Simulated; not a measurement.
ZrO₂. A set of calculations on one system.

Space group I4_1/amd; the calculation finds a residual pressure of about 3 GPa at this fixed cell. This isn't the usual form at ambient conditions. The cell comes from a database of computed structures, not from a measurement.

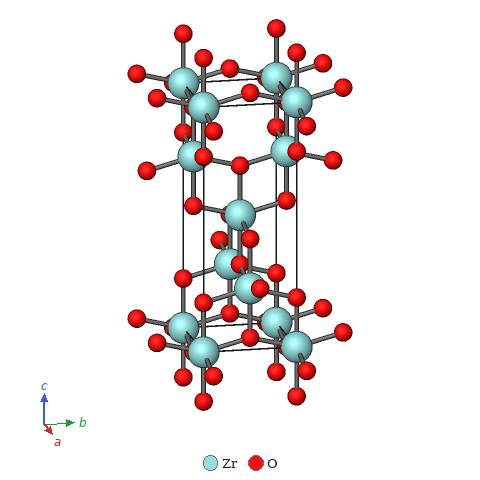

The conventional cell.

Input file:

```
crystal:
  lattice:
    - [0.0, -4.0152043728, 0.0]
    - [4.0152043728, 0.0, 0.0]
    - [-2.0076021864, 2.0076021864, 5.3458867283]
  atoms:
    - { symbol: Zr, position: [0.0, 0.0, 0.0] }
    - { symbol: Zr, position: [0.75, 0.25, 0.5] }
    - { symbol: O, position: [0.79839247, 0.79839247, 0.59678494] }
    - { symbol: O, position: [0.20160753, 0.20160753, 0.40321506] }
    - { symbol: O, position: [0.95160753, 0.45160753, 0.90321506] }
    - { symbol: O, position: [0.54839247, 0.04839247, 0.09678494] }
basis:
  ecutwfc: 500
  fft_grid_basis: typed
kpoints:
  mp_grid: { grid: [8, 8, 8] }
hamiltonian:
  xc: pbe
scf:
  occupations: { method: gaussian, width: 0.05 }
output:
  forces: true
  stress: true
  eigenvalues: true
  bader: true
  write_density: true
  volumetric_format: npy
  elf: true
```

Command:

```sh
dft run input.yaml --threads 2 --pin off --max-ram 4096MiB --backend cpu --events-out ev --progress --plain --runs-dir out
```

The picture shows the conventional cell (a = 4.02 Å, b = 4.02 Å, c = 10.69 Å, α = 90.00°, β = 90.00°, γ = 90.00°).

Method: DFT PBE, scalar-relativistic, plane waves, PAW.

Core electrons are frozen (PAW), so the maps are meaningful between the atoms, not at the nuclei.

## 1. Bonding charge

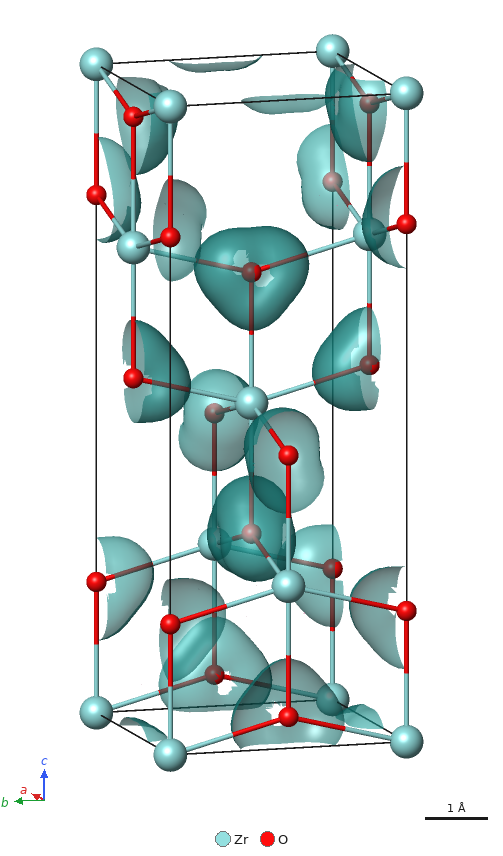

*Deformation density (self-consistent density less superposed neutral spherical atoms): teal surfaces at +0.1 and pink ones at −0.1 e/Å³, in the conventional cell seen at an oblique angle (the regions close to the nuclei are left out). Cores are masked to 1.0 Å (Zr) and 0.6 Å (O).*

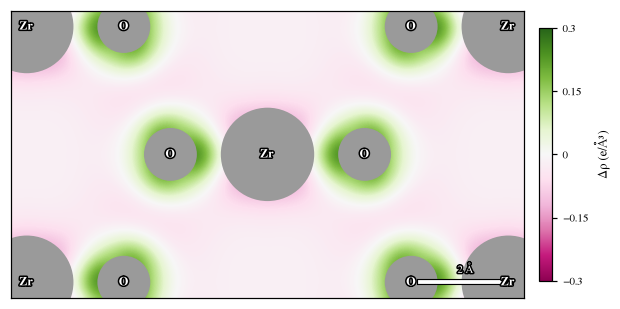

Second picture: a map on the (110) plane of the conventional cell, with grey discs over the atomic cores.

Question: Where does charge go when the atoms form this crystal?

Answer: O–Zr (2.07 Å): Δρ is +0.07 e/Å³ at the midpoint (close to a masked core, so read it with care).
Zr–Zr (3.34 Å): Δρ is −0.008 e/Å³ at the midpoint (this contact isn't in the plane drawn).
Over the whole cell, outside the masked cores, the largest gain lies at the edge of the masked core of O, and the largest loss lies at the edge of the masked core of Zr.
In all about 0.34 e an atom is rearranged against the free atoms.
Bader charges: Zr +2.60 and O −1.30 e.

## 2. Moving an atom

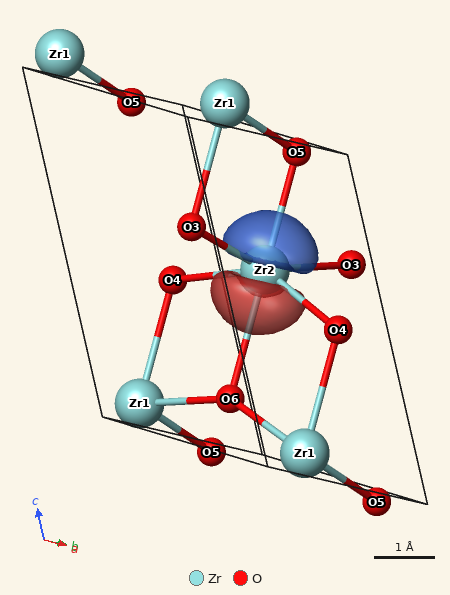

ZrO₂: one atom of the 6-atom cell (and its periodic copies) was moved a little. Density after less density before, blue at +0.2 and red at −0.2 e/Å³, seen at an oblique angle; cell a = 4.02 Å, b = 4.02 Å, c = 6.05 Å, α = 109.37°, β = 109.37°, γ = 90.00°. The lobes lie largely inside the PAW sphere, where the density is a smoothed one.

Question: Find the displaced atom and its direction.

Answer: Zr2 moved towards the blue lobe, upwards in the picture. In the run the shift was 0.10 Å along [1 1 2] in the axes of the cell drawn.

Question: How much does the computed force on the atom change?

Answer: The force on it changes by 2.10 eV/Å along the move, against it: a stiffness of about 21 eV/Å² for this sublattice shift.

## 3. Change of volume

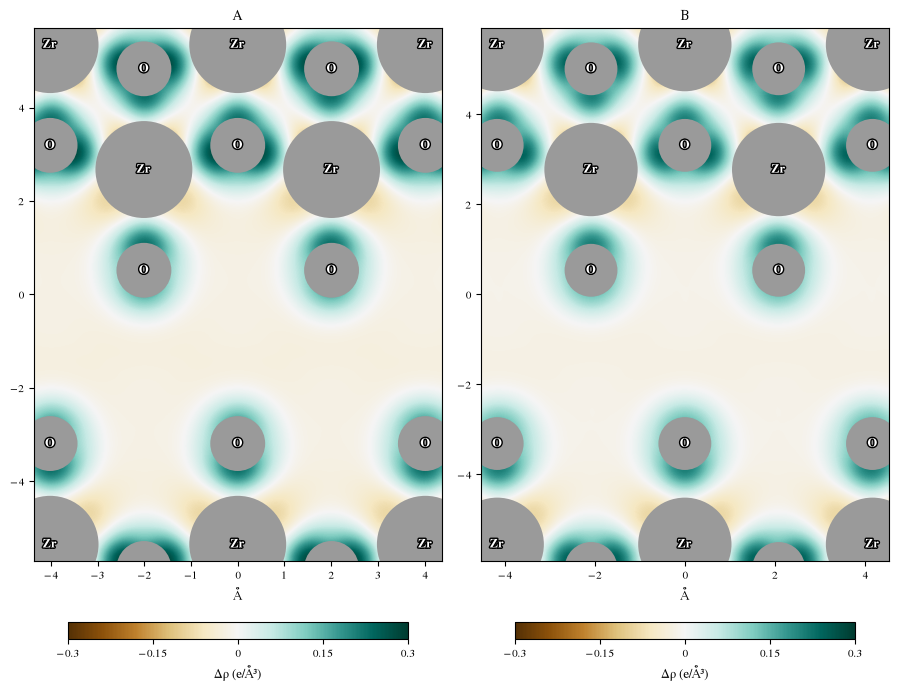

ZrO₂: deformation density on the (010) plane of the conventional cell at two volumes, with the same fractional coordinates and one colour scale. Grey discs cover the cores.

Question: How do the two volumes compare, and how does the bonding charge respond?

Answer: B is the larger cell: B has 112 % of the volume of A.
- The pressure is 3 GPa in A and −15 GPa in B.
- Bader charges stay at Zr +2.60 and O −1.30 e.
- The rearranged charge is 0.34 e an atom in A and 0.34 e in B.
- The scaled cell isn't relaxed: forces reach 0.4 eV/Å.

## 4. Putting it together

Charge passes from Zr (Pauling electronegativity 1.33) to O (3.44), the direction that the scale predicts; the Bader charges fall short of whole formal charges, as they usually do. The two pressures give a mean stiffness −ΔP/Δln V of about 152 GPa over this range, with the atoms held at their fractional positions.

Run times: 32 s (base cell), 37 s (moved atom) and 30 s (scaled cell), on 2 threads of Arm Neoverse V1, with other jobs on the host.
